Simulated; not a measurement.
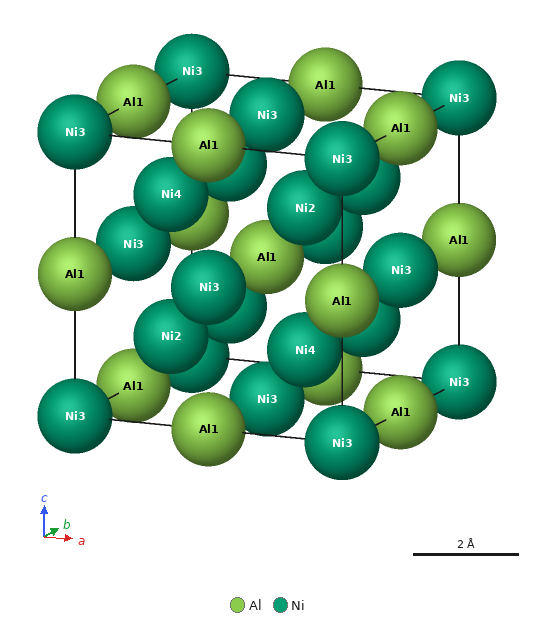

Fig. 1: The input geometry of run A (spheres-only view of the cell 4 times as large as that of the calculation, set on its symmetry axes, seen slightly off an axis; atoms are numbered from 1 in the order of the input). An atom can appear more than once, as a periodic image.

# AlNi₃: a failed or faulty run and its cure

System: AlNi₃ (Fm-3m, 4 atoms in the cell).
Method of run A: DFT r2SCAN, scalar-relativistic, plane waves, PAW, no spin polarisation.

The structure derives from a Materials Project entry. The run did not end well. Text and figures count atoms from 1; the logs count them from 0 in places.

**The input, run A**
```yaml
crystal:
  lattice:
    - [0.0, 2.8018887551, 2.8018887551]
    - [2.8018887551, 0.0, 2.8018887551]
    - [2.8018887551, 2.8018887551, 0.0]
  atoms:
    - { symbol: Al, position: [0.5, 0.5, 0.5] }
    - { symbol: Ni, position: [0.25, 0.25, 0.25] }
    - { symbol: Ni, position: [0.0, 0.0, 0.0] }
    - { symbol: Ni, position: [0.75, 0.75, 0.75] }
basis:
  ecutwfc: 500
kpoints:
  mp_grid: { grid: [14, 14, 14] }
hamiltonian:
  xc: r2scan
scf:
  occupations: { method: gaussian, width: 0.1 }
  max_iter: 1
output:
  forces: true
  stress: true
  eigenvalues: true
```

Command:
```bash
dft run input.yaml --threads 1 --pin off --max-ram 2560MiB --backend cpu --events-out ev --progress --plain --runs-dir out
```

Hardware: 1 thread of Intel Xeon @ 2.50GHz (Skylake/Cascade Lake), 189 GiB of memory available, shared host.

**Output, shortened to warnings, some set-up lines, iterations and results (run A)**
```
Error: did not converge after 1 iterations: dr2 = 2.56e-1 (threshold 1.00e-7), under the density mixer `msr1`, which `scf.mixing.algorithm: auto` chose by the deck's other keys (type `scf.mixing.algorithm: msr1` to keep it); raise `scf.max_iter`, which need not help a stalled SCF, or adjust the mixing (`scf.mixing`) or, under a smearing, its width (`scf.occupations.width`, in either direction: …
Basis set: ecut = 500 eV, 1139 PW (Γ), exchange–correlation on 120×120×120 points (64 copies of the dense FFT grid, shifted against one another)
Symmetry: 48 space group operations
k-points: 104 of 2744
Initial density: superposition of atomic densities (neutral atoms: chi_scale 0, normalization atom), corrected by the library's trained network
[...]
SCF iter   1: F=—  HF=-18077.524016 eV  |F-HF|=—  |Δ(HF+E_count)|=         —  Δρ=2.76e-2  dr2=2.56e-1  dr2_τ=1.33e-1  ethr=1.77e-3  ⟨swp⟩=6.6  Hψ=38479  notcnv=0
preconditioner: auto → Kerker (q_TF=auto, 2.849 Å⁻¹)  [metal: Δε(μ)=0.005 eV  Ē_g=8.021 eV  σ=0.100 eV  W_gap=0.03  n_scr=14 (ndim 8)  ℏωp=32.2 eV  f_vac=0.002  D(μ)=2.23/eV (n_scr^D=14)]
[...]
```

What should be changed in this input?

Answer. The run did not converge: “did not converge after 1 iterations: dr2 = 2.56e-1 (threshold 1.00e-7), under the density mixer `msr1`, which `scf.mixing.algorithm: auto` chose by the deck's other keys (type `scf.mixing.algorithm: msr1` to keep it) …” Its last values aren't those of a finished run.

A run of the same system that converges differs from this input as follows (lines with − go, lines with + come):
```diff
-  mp_grid: { grid: [14, 14, 14] }
+  mp_grid: { grid: [1, 1, 1] }
-  max_iter: 1
```

**Output, shortened to warnings, some set-up lines, iterations and results (run B)**
```
Basis set: ecut = 500 eV, 1139 PW (Γ), exchange–correlation on 120×120×120 points (64 copies of the dense FFT grid, shifted against one another)
Symmetry: 48 space group operations
k-points: 1
Initial density: superposition of atomic densities (neutral atoms: chi_scale 0, normalization atom), corrected by the library's trained network
[...]
SCF iter   1: F=—  HF=-18071.358186 eV  |F-HF|=—  |Δ(HF+E_count)|=         —  Δρ=1.40e-1  dr2=5.85e0  dr2_τ=2.20e-1  ethr=1.77e-3  ⟨swp⟩=6.0  Hψ=133  notcnv=0
SCF iter   2: F=—  HF=-18073.275205 eV  |F-HF|=—  |Δ(HF+E_count)|=    1.92e0  Δρ=2.23e-1  dr2=1.38e1  dr2_τ=7.22e-2  ethr=1.77e-3  ⟨swp⟩=4.0  Hψ=100  notcnv=0  recentre
SCF iter   3: F=—  HF=-18070.885229 eV  |F-HF|=—  |Δ(HF+E_count)|=    2.39e0  Δρ=3.99e-2  dr2=4.06e-1  dr2_τ=6.35e-3  ethr=1.77e-3  ⟨swp⟩=3.0  Hψ=81  notcnv=0
SCF iter   4: F=—  HF=-18071.070659 eV  |F-HF|=—  |Δ(HF+E_count)|=   1.85e-1  Δρ=7.00e-2  dr2=1.62e0  dr2_τ=4.15e-3  ethr=7.13e-4  ⟨swp⟩=3.0  Hψ=70  notcnv=0  recentre
SCF iter   5: F=—  HF=-18070.865066 eV  |F-HF|=—  |Δ(HF+E_count)|=   2.06e-1  Δρ=7.05e-3  dr2=8.63e-3  dr2_τ=3.76e-4  ethr=7.13e-4  ⟨swp⟩=2.0  Hψ=60  notcnv=0
SCF iter   6: F=—  HF=-18070.886550 eV  |F-HF|=—  |Δ(HF+E_count)|=   2.15e-2  Δρ=2.37e-3  dr2=1.87e-3  dr2_τ=4.04e-5  ethr=1.51e-5  ⟨swp⟩=6.0  Hψ=82  notcnv=0
SCF iter   7: F=—  HF=-18070.886704 eV  |F-HF|=—  |Δ(HF+E_count)|=   1.54e-4  Δρ=1.69e-3  dr2=3.63e-4  dr2_τ=2.07e-5  ethr=3.28e-6  ⟨swp⟩=5.0  Hψ=115  notcnv=0
SCF iter   8: F=—  HF=-18070.886813 eV  |F-HF|=—  |Δ(HF+E_count)|=   1.09e-4  Δρ=4.91e-4  dr2=3.47e-5  dr2_τ=1.04e-6  ethr=6.37e-7  ⟨swp⟩=3.0  Hψ=49  notcnv=0
SCF iter   9: F=—  HF=-18070.886825 eV  |F-HF|=—  |Δ(HF+E_count)|=   1.18e-5  Δρ=1.85e-4  dr2=3.12e-6  dr2_τ=2.75e-7  ethr=6.09e-8  ⟨swp⟩=4.0  Hψ=52  notcnv=0
SCF iter  10: F=—  HF=-18070.886830 eV  |F-HF|=—  |Δ(HF+E_count)|=   5.50e-6  Δρ=9.33e-5  dr2=1.09e-6  dr2_τ=5.41e-8  ethr=5.47e-9  ⟨swp⟩=6.0  Hψ=103  notcnv=0
SCF iter  11: F=—  HF=-18070.886830 eV  |F-HF|=—  |Δ(HF+E_count)|=   5.27e-7  Δρ=2.27e-5  dr2=3.18e-8  dr2_τ=1.16e-8  ethr=1.75e-10  ⟨swp⟩=20.0  Hψ=380  notcnv=0
SCF iter  12: F=—  HF=-18070.886830 eV  |F-HF|=—  |Δ(HF+E_count)|=   4.97e-8  Δρ=3.07e-5  dr2=9.03e-8  dr2_τ=9.44e-9  ethr=5.58e-11  ⟨swp⟩=9.0  Hψ=216  notcnv=0
SCF iter  13: F=-18070.886830 eV  HF=-18070.886830 eV  |F-HF|=6.20e-9  |Δ(HF+E_count)|=   8.91e-8  Δρ=4.77e-6  dr2=6.83e-9  dr2_τ=4.19e-11  ethr=5.58e-11  ⟨swp⟩=10.0  Hψ=223  …
SCF 1 converged in 13 iterations: F = -18070.886830 eV  dr2 = 6.83e-9
SCF converged after 13 iterations
Free energy (F): -18070.886830 eV
Harris-Foulkes:  -18070.886830 eV  (|F-HF|=6.20e-9)
Internal energy: -18070.780827 eV  (E = F + TS)
E sigma→0 (E₀):  -18070.833828 eV
Entropy (-TS):   -0.106003 eV (-26.501 meV/atom)
Fermi energy:    22.087190 eV
--- Per-component energies (eV) ---
  E_band       = -917.608805
  E_kinetic    = 900.011263
  E_local      = -11972.989515  (includes V_loc(G=0)·N_el)
  E_nonlocal   = 1963.410568
  E_hartree    = 5147.288200
  E_xc         = -272.969588
  E_vxc        = -382.126641  (∫ρ·V_xc dr)
  E_paw        = -5439.437046  (= ΣΔE_a)
  E_vpaw       = -1747.935638  (= ΣTr[D̂ρ^β])
  E_aug_tail   = 0.000718  (compensation charges beyond the density's cutoff)
  E_vtau       = 27.450200  (kinetic-family band-sum trace: ∫τ·v_τ [+ j·A + Jᵃ·Aᵃ] dr)
  E_ewald      = -8395.135113
  E_core_change = -0.960314  (= ΣΔE_core)
  E_smearing   = -0.106003  (= −TS)
  E_closure    = -0.000000  (closes the sum)
  Σ components = -18070.886830   (vs F -18070.886830, Δ=0.00e0)
--- Forces (eV/Å), atoms counted from 1 ---
  atom   1  Al     0.00000000     0.00000000     0.00000000
  atom   2  Ni    -0.00000000     0.00000000    -0.00000000
  atom   3  Ni     0.00000000     0.00000000     0.00000000
  atom   4  Ni    -0.00000000    -0.00000000     0.00000000
  max |Σ_I F_I| component: 3.31e-24 eV/Å
--- Stress (GPa, compression-positive) ---
        3.654344       0.000000      -0.000000
       -0.000000       3.654344      -0.000000
       -0.000000      -0.000000       3.654344
  P = ⅓ Tr σ = 3.6543 GPa (36.543 kbar)
```

**The two runs side by side**

| quantity | run A | run B |
| --- | --- | --- |
| outcome | not converged | converged |
| free energy per atom (eV) | – | −4517.7217 |
| gap on the mesh (eV) | – | 0.00 |
| pressure (GPa) | – | 3.65 |
| volume per atom (Å³) | – | 11.00 |
| largest force (eV/Å) | – | 0.000 |
| SCF iterations | – | 13 |
| irreducible k-points | – | 1 |
| plane waves at Γ | – | 1139 |
| wall time (shared host) | 13 s | 4.3 s |

Notes on run B: The run has no spin polarisation, so a magnetic state may lie lower. The k-point mesh may be coarse for a cell of this size, so the results may not be converged.
